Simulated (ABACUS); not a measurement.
**Band-structure run of SnS2 (part 2 of 2)**

Continued. System: SnS2 (P6₃mc, 6 atoms in the cell). Method: Kohn-Sham DFT of a periodic cell, PBEsol, SG15 ONCV 1.2 PBE, no spin polarisation (ABACUS 3.10.1); cutoff 993.22 eV, fermi-dirac of 0.05 eV. The structure derives from a Materials Project entry. It belongs to a series of runs on one base structure; here: bands on the converged density.

Geometry of the input (Å; fractional positions):
```
3.6758  0.0000  0.0000
-1.8379  3.1834  0.0000
0.0000  0.0000  12.3389
Sn 0.6667  0.3333  0.1250
Sn 0.3333  0.6667  0.6250
S  0.0000  0.0000  0.5066
S  0.0000  0.0000  0.0066
S  0.3333  0.6667  0.2434
S  0.6667  0.3333  0.7434
```

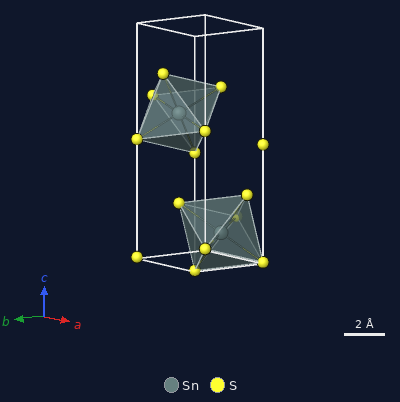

Fig. 1: The structure (polyhedral view of the cell of the calculation, seen at an oblique angle; polyhedra are completed across the faces of the cell). An atom can appear more than once, as a periodic image.

### Output, continued
```
----------------------------------------------------------
     Energy           Rydberg                 eV
----------------------------------------------------------
 E_KohnSham     -322.5634664027      -4388.7011097080
 E_KS(sigma->0) -322.5634663856      -4388.7011094757
 E_Harris       -322.5634664027      -4388.7011097080
 E_band         -17.2698148432       -234.9678852731
 E_one_elec     -153.8782729241      -2093.6213101662
 E_Hartree      98.9230030403        1345.9165046200
 E_xc           -46.8907924893       -637.9819615906
 E_Ewald        -220.7174039955      -3003.0143421066
 E_entropy(-TS) -0.0000000341        -0.0000004646
 E_descf        0.0000000000         0.0000000000
 E_exx          0.0000000000         0.0000000000
 E_Fermi        0.5161095854         7.0220311534
----------------------------------------------------------

 charge density convergence is achieved
 final etot is -4388.7011097 eV
 EFERMI = 7.0220311534 eV

 STATE ENERGY(eV) AND OCCUPATIONS    NSPIN == 1
 1/15 kpoint (Cartesian) = 0.0000 0.0000 0.0000 (10275 pws)
       1       -14.3231      0.0350877
       2       -14.3231      0.0350877
       3       -14.3231      0.0350877
       4       -14.3231      0.0350877
       5       -14.2707      0.0350877
       6       -14.2706      0.0350877
       7       -14.2485      0.0350877
       8       -14.2485      0.0350877
       9       -14.2485      0.0350877
      10       -14.2485      0.0350877
      11       -7.24753      0.0350877
      12       -7.15191      0.0350877
      13       -5.48071      0.0350877
      14       -5.26590      0.0350877
      15        1.05357      0.0350877
      16        1.77658      0.0350877
      17        4.80745      0.0350877
      18        5.72889      0.0350877
      19        5.72889      0.0350877
      20        5.79174      0.0350877
      21        5.79174      0.0350877
      22        6.10533      0.0350877
      23        6.10533      0.0350877
      24        6.17946      0.0350877
      25        6.17946      0.0350877
      26        6.28799      0.0350877
      27        8.25767    6.49368e-13
      28        9.24036    1.89220e-21
      29        9.91866    2.42875e-27
      30        9.99870    4.89935e-28
      31        11.5878    7.72186e-42
      32        11.5878    7.72185e-42
      33        11.6643    1.66921e-42
      34        11.6643    1.66921e-42
      35        14.9596    3.98348e-71
      36        15.3503    1.60912e-74
      37        15.4513    2.13715e-75
      38        15.4915    9.54921e-76

 2/15 kpoint (Cartesian) = 0.022671 0.013089 0.0000 (10291 pws)
       1       -14.3273      0.0350877
       2       -14.3273      0.0350877
       3       -14.3189      0.0350877
       4       -14.3189      0.0350877
       5       -14.2676      0.0350877
       6       -14.2675      0.0350877
       7       -14.2513      0.0350877
       8       -14.2513      0.0350877
       9       -14.2483      0.0350877
      10       -14.2483      0.0350877
      11       -7.17052      0.0350877
      12       -7.07524      0.0350877
      13       -5.42251      0.0350877
      14       -5.21126      0.0350877
      15        1.06315      0.0350877
      16        1.71608      0.0350877
      17        4.81189      0.0350877
      18        5.14958      0.0350877
      19        5.21661      0.0350877
      20        5.48064      0.0350877
      21        5.55197      0.0350877
      22        5.83323      0.0350877
      23        5.87579      0.0350877
      24        6.18215      0.0350877
      25        6.27114      0.0350877
      26        6.29121      0.0350877
      27        8.70803    7.95657e-17
      28        9.36122    1.68738e-22
      29        10.3379    5.54121e-31
      30        10.4080    1.36559e-31
      31        11.4871    5.78738e-41
      32        11.6770    1.29479e-42
      33        11.7633    2.30550e-43
      34        11.8462    4.39367e-44
      35        14.6180    3.69178e-68
      36        14.9247    8.01238e-71
      37        15.2463    1.28767e-73
      38        15.3397    1.98910e-74

 3/15 kpoint (Cartesian) = 0.045341 0.026178 0.0000 (10305 pws)
       1       -14.3402      0.0350877
       2       -14.3402      0.0350877
       3       -14.3086      0.0350877
       4       -14.3086      0.0350877
       5       -14.2622      0.0350877
       6       -14.2622      0.0350877
       7       -14.2547      0.0350877
       8       -14.2546      0.0350877
       9       -14.2467      0.0350877
      10       -14.2467      0.0350877
      11       -6.94314      0.0350877
      12       -6.84911      0.0350877
      13       -5.26054      0.0350877
      14       -5.06113      0.0350877
      15        1.04359      0.0350877
      16        1.48083      0.0350877
      17        3.94153      0.0350877
      18        4.22930      0.0350877
      19        4.96662      0.0350877
      20        5.03749      0.0350877
      21        5.11830      0.0350877
      22        5.17444      0.0350877
      23        5.28413      0.0350877
      24        6.19590      0.0350877
      25        6.28460      0.0350877
      26        6.31934      0.0350877
      27        9.15786    9.85369e-21
      28        9.27024    1.04110e-21
      29        10.7336    2.02621e-34
      30        11.0369    4.70459e-37
      31        11.8618    3.21666e-44
      32        12.1788    5.67690e-47
      33        12.2848    6.80806e-48
      34        12.2882    6.36875e-48
      35        13.8121    3.69393e-61
      36        14.1364    5.62482e-64
      37        15.0717    4.22997e-72
      38        15.6206    7.21943e-77

 4/15 kpoint (Cartesian) = 0.068012 0.039266 0.0000 (10302 pws)
       1       -14.3596      0.0350877
       2       -14.3596      0.0350877
       3       -14.2975      0.0350877
       4       -14.2975      0.0350877
       5       -14.2697      0.0350877
       6       -14.2697      0.0350877
       7       -14.2426      0.0350877
       8       -14.2426      0.0350877
       9       -14.2414      0.0350877
      10       -14.2413      0.0350877
      11       -6.57920      0.0350877
      12       -6.48815      0.0350877
      13       -5.03580      0.0350877
      14       -4.86001      0.0350877
      15       0.822639      0.0350877
      16       0.978887      0.0350877
      17        2.99853      0.0350877
      18        3.30879      0.0350877
      19        4.35922      0.0350877
      20        4.59241      0.0350877
      21        4.67820      0.0350877
      22        4.80158      0.0350877
      23        5.24936      0.0350877
      24        6.12010      0.0350877
      25        6.24354      0.0350877
      26        6.27756      0.0350877
      27        8.72469    5.70275e-17
      28        8.96132    5.01974e-19
      29        10.9258    4.33894e-36
      30        11.4304    1.79562e-40
      31        12.4634    1.91330e-49
      32        12.5503    3.36409e-50
      33        12.7631    4.77317e-52
      34        13.0081    3.55810e-54
      35        13.3904    1.69771e-57
      36        13.7247    2.11868e-60
      37        15.0731    4.11666e-72
      38        15.2073    2.81180e-73

 5/15 kpoint (Cartesian) = 0.090682 0.052355 0.0000 (10254 pws)
       1       -14.3801      0.0350877
       2       -14.3800      0.0350877
       3       -14.2910      0.0350877
       4       -14.2910      0.0350877
       5       -14.2780      0.0350877
       6       -14.2779      0.0350877
       7       -14.2313      0.0350877
       8       -14.2313      0.0350877
       9       -14.2288      0.0350877
      10       -14.2287      0.0350877
      11       -6.11271      0.0350877
      12       -6.02846      0.0350877
      13       -4.82616      0.0350877
      14       -4.69005      0.0350877
      15       0.260638      0.0350877
      16       0.318177      0.0350877
      17        2.40508      0.0350877
      18        2.59368      0.0350877
      19        3.95198      0.0350877
      20        4.22889      0.0350877
      21        4.31654      0.0350877
      22        4.55930      0.0350877
      23        5.44758      0.0350877
      24        6.01766      0.0350877
      25        6.15283      0.0350877
      26        6.20025      0.0350877
      27        8.19973    2.06932e-12
      28        8.46271    1.07551e-14
      29        10.9644    2.00552e-36
      30        11.3716    5.82069e-40
      31        12.3650    1.37048e-48
      32        12.6929    1.94196e-51
      33        12.9751    6.87829e-54
      34        13.0732    9.66576e-55
      35        13.2883    1.31043e-56
      36        13.6416    1.11791e-59
      37        15.2245    1.99370e-73
      38        15.7365    7.11213e-78

 6/15 kpoint (Cartesian) = 0.11335 0.065444 0.0000 (10230 pws)
       1       -14.3954      0.0350877
       2       -14.3953      0.0350877
       3       -14.2888      0.0350877
       4       -14.2888      0.0350877
       5       -14.2837      0.0350877
       6       -14.2836      0.0350877
       7       -14.2214      0.0350877
       8       -14.2214      0.0350877
       9       -14.2185      0.0350877
      10       -14.2185      0.0350877
      11       -5.62489      0.0350877
      12       -5.55539      0.0350877
      13       -4.74088      0.0350877
      14       -4.65469      0.0350877
      15      -0.300516      0.0350877
      16      -0.250257      0.0350877
      17        1.99406      0.0350877
      18        2.12567      0.0350877
      19        3.95493      0.0350877
      20        3.99434      0.0350877
      21        4.08247      0.0350877
      22        4.43594      0.0350877
      23        5.57904      0.0350877
      24        5.93792      0.0350877
      25        6.05821      0.0350877
      26        6.13535      0.0350877
      27        7.81547    4.50214e-09
      28        8.09432    1.70359e-11
      29        10.8778    1.13432e-35
      30        11.1917    2.12767e-38
      31        12.2301    2.03635e-47
      32        12.6671    3.25795e-51
      33        12.6921    1.97323e-51
      34        13.0179    2.92112e-54
      35        13.1972    8.10440e-56
      36        13.4687    3.54878e-58
      37        15.7442    6.10415e-78
      38        16.4351    6.08748e-84

[... levels at 9 further k points ...]

 --------------------------------------------
 !FINAL_ETOT_IS -4388.701109707997 eV
 --------------------------------------------

 Output bands in file: OUT.SnS2/BANDS_1.dat
```

### Standard output
```
ABACUS v3.10.1

               Atomic-orbital Based Ab-initio Computation at UStc

 dft_functional readin is: pbesol
 dft_functional in pseudopot file is: PBE
 Please make sure this is what you need
 dft_functional readin is: pbesol
 dft_functional in pseudopot file is: PBE
 Please make sure this is what you need

%%%%%%%%%%%%%%%%%%%%%%%%%%%%%%%%%%%%%%%%%%%%%%%%%%%%%%%%%%%%%%%%%%%%%%%%%%%%%%%%%%%%%%%%%%%%%%%%%%%%%%%%%
 Warning: the number of valence electrons in pseudopotential > 4 for Sn: [Kr] 4d10 5s2 5p2
 Pseudopotentials with additional electrons can yield (more) accurate outcomes, but may be less efficient.
 If you're confident that your chosen pseudopotential is appropriate, you can safely ignore this warning.
%%%%%%%%%%%%%%%%%%%%%%%%%%%%%%%%%%%%%%%%%%%%%%%%%%%%%%%%%%%%%%%%%%%%%%%%%%%%%%%%%%%%%%%%%%%%%%%%%%%%%%%%%

 UNIFORM GRID DIM        : 40 * 40 * 128
 UNIFORM GRID DIM(BIG)   : 40 * 40 * 128
 ---------------------------------------------------------
 ---------------------------------------------------------
 SPIN    KPOINTS         PROCESSORS  THREADS
 1       57              4           4
 ---------------------------------------------------------
 Use plane wave basis
 ---------------------------------------------------------
 ELEMENT NATOM       XC
 Sn      2
 S       4
 ---------------------------------------------------------
 Initial plane wave basis and FFT box
 ---------------------------------------------------------
 -------------------------------------------
 NONSELF-CONSISTENT :
 -------------------------------------------
 START CHARGE      : file
 ITER       ETOT/eV          EDIFF/eV         DRHO     TIME/s
 DA1     -4.38870111e+03   0.00000000e+00   0.0000e+00  61.09
```
